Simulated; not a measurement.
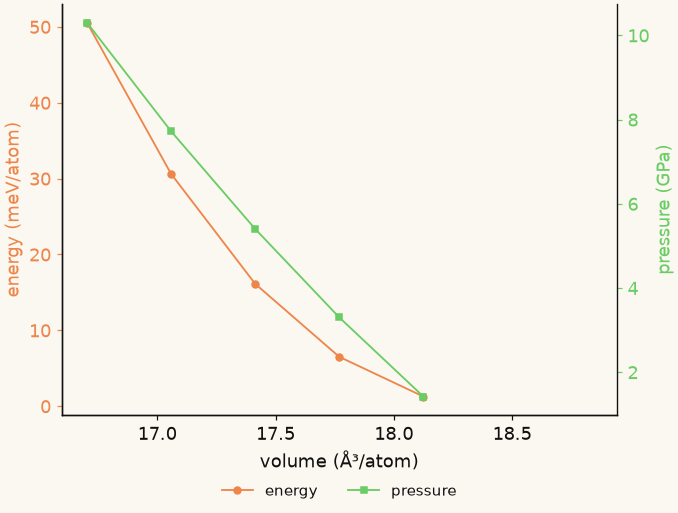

The figure shows the energy and pressure against volume for SnO, space group P4/nmm (No. 129).

Structure:
```cif
data_structure
_symmetry_space_group_name_H-M 'P 1'
_symmetry_Int_Tables_number 1
_cell_length_a 3.8137
_cell_length_b 3.8137
_cell_length_c 4.8869
_cell_angle_alpha 90.000
_cell_angle_beta 90.000
_cell_angle_gamma 90.000
_cell_volume 71.08
loop_
_atom_site_label
_atom_site_type_symbol
_atom_site_fract_x
_atom_site_fract_y
_atom_site_fract_z
_atom_site_occupancy
Sn1 Sn 0.50000 0.00000 0.76463 1
Sn2 Sn 0.00000 0.50000 0.23537 1
O1 O 0.00000 0.00000 0.00000 1
O2 O 0.50000 0.50000 0.00000 1
```

Method: plane-wave DFT, no spin polarisation; energies at scaled volumes of the given cell, shape and fractions fixed, counted from the fit's minimum, third-order Birch-Murnaghan fit. Level: BPBE.

```json
{"setting": "k mesh", "value": "7×7×6"}
{"setting": "occupations", "value": "Fermi–Dirac"}
{"setting": "smearing width", "value": "0.05 eV"}
{"setting": "potentials", "value": "built-in PAW"}
{"setting": "wave cutoff", "value": "420 eV"}
{"setting": "density cutoff", "value": "1680 eV"}
```

The points at volume 18.48 Å³/atom and 18.84 Å³/atom are left out of the plot. What values does the calculation give there?

```tsv
volume (Å³/atom)	energy (meV/atom)	pressure (GPa)
18.48	0.07	-0.28
18.84	2.39	-1.81
```

Keep in mind: the functional was run on potentials made for another functional; the atomic fractions, and in a volume scan the shape, are frozen while scaling, which makes layered, chain and framework solids too stiff.

Run time: the BPBE equation of state behind this (4 atoms in its input) needed 51 s of wall time on 2 threads of Intel Xeon at 2.5 GHz (Skylake/Cascade Lake). The host was shared with other jobs. The program was a development build.
